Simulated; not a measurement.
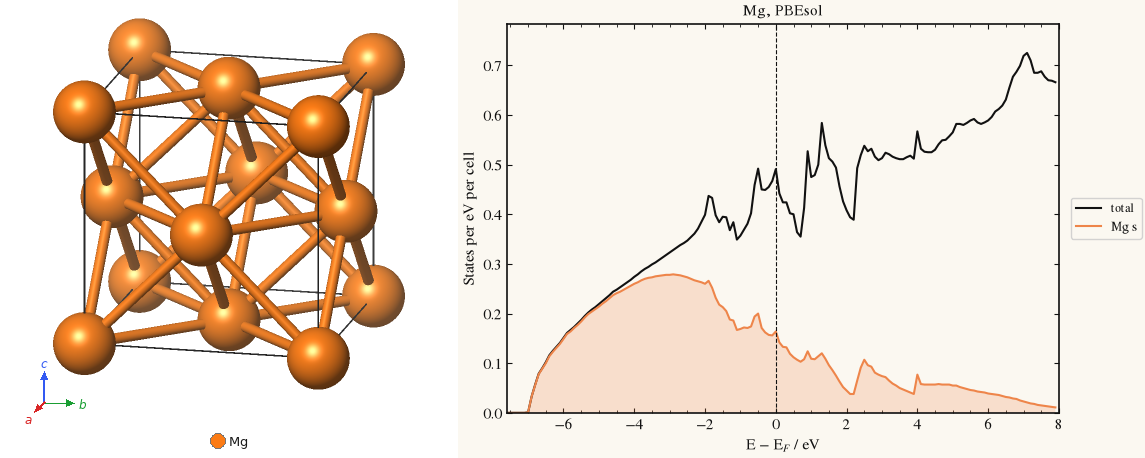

Density of states, beside the structure. Energies are counted from the Fermi level. The partial curves are projected on Löwdin-orthogonalised atomic shells; they sum to less than the total at higher energies, where shells that weren't projected contribute.

System: fcc Mg, space group Fm-3m, 1 atom in the primitive cell; cubic a = 4.489 Å.

PBEsol, PseudoDojo standard (PBEsol files), no spin polarisation, no spin-orbit coupling, 10×10×10 k mesh in the self-consistent step, 1143 eV cutoff, Methfessel-Paxton smearing of 0.05 eV.

Question: Metal or insulator, and how many states lie at the Fermi level?

Answer: It is a metal. The density of states at the Fermi level is about 0.46 per eV and cell (mean within 0.25 eV).

The density of states comes from the program's own step for it, whose mesh and broadening can differ from those of the self-consistent step. This isn't the form of Mg at room conditions, which is hcp.

The run behind this took 2.5 s on 2 threads of Arm Neoverse V2, with a peak memory of 0.29 GiB. The command was `dft run input.yaml --threads 2 --pin off --max-ram 5120MiB --backend cpu --events-out ev --progress --plain --runs-dir out`. The host was shared with other jobs. The program was a development build.
